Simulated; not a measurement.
AlGaAs2: several calculations on one system

### Relaxation

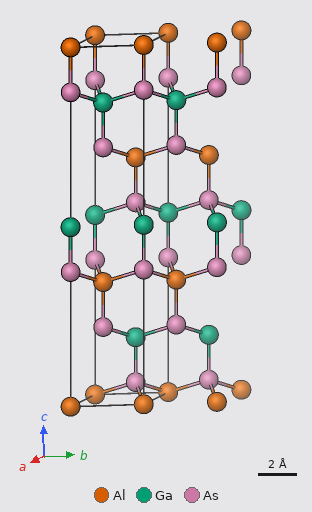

A crystal of AlGaAs₂ (set up in R3m), before the relaxation. A ball-and-stick model of the conventional cell (3 times the calculation's cell), repeated 1 × 2 × 1 with one cell outlined, seen slightly off an axis. Lengths and directions refer to the drawn axes.

Case: relaxed under LDA.

All numbers below come from DFT LDA, scalar-relativistic, plane waves, PAW.

The input:
```yaml
crystal:
  lattice:
    - [2.0040664929, 1.1570483291, 6.5441842523]
    - [-2.0040664929, 1.1570483291, 6.5441842523]
    - [0.0, -2.3140966583, 6.5441842523]
  atoms:
    - { symbol: Al, position: [0.9997565748, 0.9997565748, 0.9997565748] }
    - { symbol: Ga, position: [0.5001513576, 0.5001513576, 0.5001513576] }
    - { symbol: As, position: [0.1249868052, 0.1249868052, 0.1249868052] }
    - { symbol: As, position: [0.6251062625, 0.6251062625, 0.6251062625] }
basis:
  ecutwfc: 420
kpoints:
  mp_grid: { grid: [12, 12, 12] }
hamiltonian:
  xc: lda
scf:
  occupations: { method: fixed }
output:
  forces: true
  stress: true
  eigenvalues: true
relax:
  adjacent_minimum: "off"
  f_tol: 0.001
  max_steps: 60
  cell: { stress_tol: 0.01 }
```

Run as
```bash
dft run input.yaml --threads 2 --pin off --max-ram 6144MiB --backend cpu --events-out ev --progress --plain --runs-dir out
```

Where does the relaxation end?

Answer. After 3 accepted moves (4 points after the start) the energy has fallen by 3.7 meV per atom. Largest force component: 0.023 eV/Å at the start, 0.00035 eV/Å at the end. Pressure: −1.90 GPa at the start and 0.00 GPa at the end. At 1 point the geometry stayed and the basis and grid were re-selected for the new cell (energy shift of 0.1 meV per atom at most each time). The atoms keep their places relative to the cell (all moves are under 0.005 Å). The drawn cell changes as follows: a = b 4.008 → 3.972 Å (−0.9 %), c 19.633 → 19.457 Å (−0.9 %); the volume changes by −2.7 %. Some distances before and after: Ga2–As4 2.453 → 2.429 Å, Ga2–As3 2.456 → 2.433 Å, Al1–As4 2.452 → 2.431 Å, Al1–As3 2.459 → 2.439 Å. The space group stays R3m (No. 160). Cost: 120 s on 2 threads of Intel(R) Xeon(R) Platinum 8259CL CPU @ 2.50GHz (Skylake/Cascade Lake) (shared host), peak memory 0.71 GiB.

After the run, drawn alike:

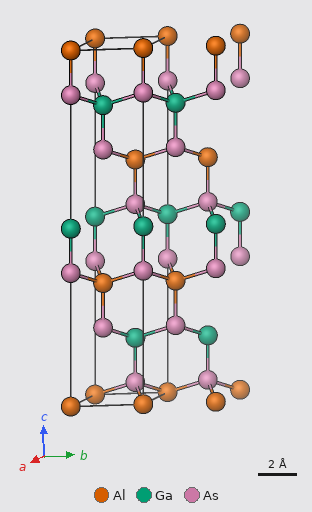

### Relaxation

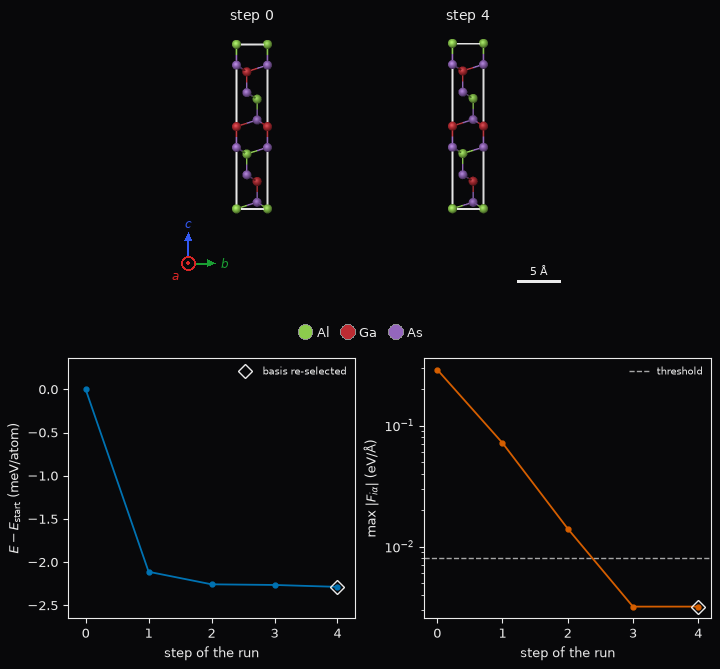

First and last geometry of a relaxation of solid AlGaAs2 (set up in R3m), with the history of the run. Style: ball-and-stick. Shown: the cell of the calculation, along the a axis.

Case: biaxial strain in the a-b plane of +4.0 %; c and atoms relaxed.

These are results of an electronic-structure code, DFT PBEsol, scalar-relativistic, plane waves, PAW, not measurements.

Input
```yaml
crystal:
  lattice:
    - [4.1688803916, 0.0, 0.0]
    - [-2.0844401958, 3.6103563245, 0.0]
    - [0.0, 0.0, 19.1617360302]
  atoms:
    - { symbol: Al, position: [0.0, 0.0, 0.0009800084] }
    - { symbol: Al, position: [0.6666666667, 0.3333333333, 0.3343133417] }
    - { symbol: Al, position: [0.3333333333, 0.6666666667, 0.6676466751] }
    - { symbol: Ga, position: [0.3333333333, 0.6666666667, 0.167177355] }
    - { symbol: Ga, position: [0.0, 0.0, 0.5005106884] }
    - { symbol: Ga, position: [0.6666666667, 0.3333333333, 0.8338440217] }
    - { symbol: As, position: [0.6666666667, 0.3333333333, 0.2077800825] }
    - { symbol: As, position: [0.3333333333, 0.6666666667, 0.0407282207] }
    - { symbol: As, position: [0.3333333333, 0.6666666667, 0.5411134159] }
    - { symbol: As, position: [0.0, 0.0, 0.374061554] }
    - { symbol: As, position: [0.0, 0.0, 0.8744467492] }
    - { symbol: As, position: [0.6666666667, 0.3333333333, 0.7073948874] }
basis:
  ecutwfc: 420
kpoints:
  mp_grid: { grid: [12, 12, 2] }
hamiltonian:
  xc: pbesol
scf:
  occupations: { method: gaussian, width: 0.02 }
output:
  forces: true
  stress: true
  eigenvalues: true
relax:
  adjacent_minimum: "off"
  f_tol: 0.008
  max_steps: 40
  cell: { stress_tol: 0.015, fix: [a, b, gamma] }
```

Run as
```bash
dft run input.yaml --threads 1 --pin off --max-ram 2560MiB --backend cpu --events-out ev --progress --plain --runs-dir out
```

### What do the curves and the structures tell?

It converged. The largest moves relative to the cell, 0.015 Å, are those of As8, As10 and As12. As10 goes along −c. Largest moves by element: As 0.015 Å, Al 0.013 Å, Ga 0.011 Å. The drawn cell changes as follows: a = b unchanged at 4.169 Å, c 19.162 → 19.265 Å (+0.5 %); the volume changes by +0.5 %. Among the contacts that change: Ga4–As8 2.423 → 2.462 Å, Al1–As11 2.425 → 2.460 Å, Al1–As8 2.525 → 2.518 Å, Ga4–As7 2.530 → 2.524 Å. The space group stays R3m (No. 160). Over 3 accepted moves (4 points after the start) the energy falls by 2.3 meV per atom. Largest force component: 0.29 eV/Å at the start, 0.0032 eV/Å at the end. The pressure goes from −3.18 to −3.64 GPa. The SCF was repeated once at an unchanged geometry on a basis and grid sized afresh for the cell, which shifted the energy by less than 0.05 meV per atom at most.

```tsv
step	E − E(0), meV/atom	largest force component, eV/Å	pressure, GPa	volume, Å³/atom	note
0	0.00	0.2897	-3.18	24.034	
1	-2.11	0.0718	-3.48	24.104	
2	-2.26	0.0141	-3.67	24.178	
3	-2.26	0.0032	-3.64	24.163	
4	-2.29	0.0032	-3.64	24.163	same geometry, new basis
```

### Series

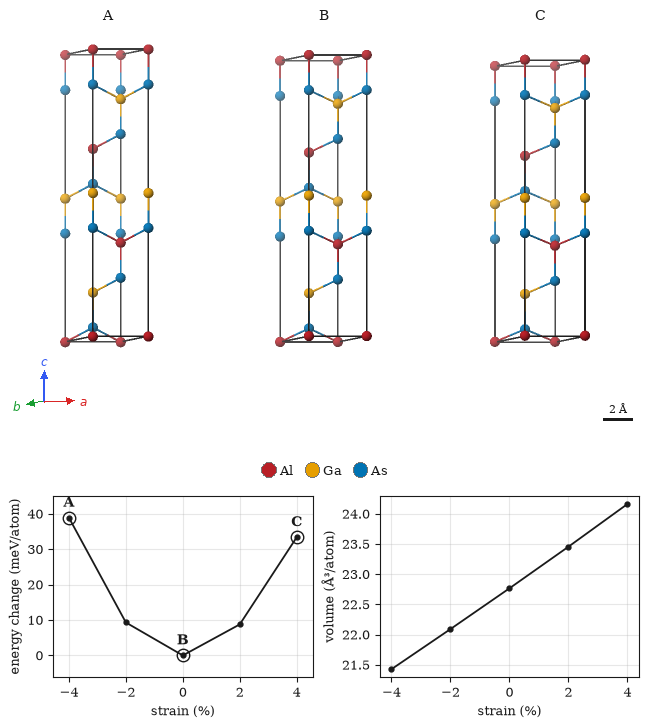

Members of a series of calculations on crystalline AlGaAs$_{2}$ (set up in R3m), marked on the first curve. A ball-and-stick model of the cell of the calculation, seen from a free direction.

Method: DFT PBEsol, scalar-relativistic, plane waves, PAW. Settings: plane-wave cutoff 420 eV; k-point mesh 12 × 12 × 2; occupations gaussian; smearing width 0.02 eV; no spin polarisation.

> Which kind of strain is it, and how does the structure respond?

Biaxial strain in the a–b plane, c and atoms relaxed. A (strain −4.0 %): energy change 38.9 meV/atom, volume 21.43 Å³ per atom. B (strain 0.0 %): energy change 0.0 meV/atom, volume 22.77 Å³ per atom. C (strain 4.0 %): energy change 33.4 meV/atom, volume 24.16 Å³ per atom. The rest compares A with C. The volume changes by +12.8 %, with a = b 3.848 → 4.169 Å (+8.3 %), c 20.050 → 19.265 Å (−3.9 %). Some distances before and after: As–Ga 2.396 → 2.524 Å, Al–As 2.397 → 2.518 Å, As–Ga 2.437 → 2.462 Å.
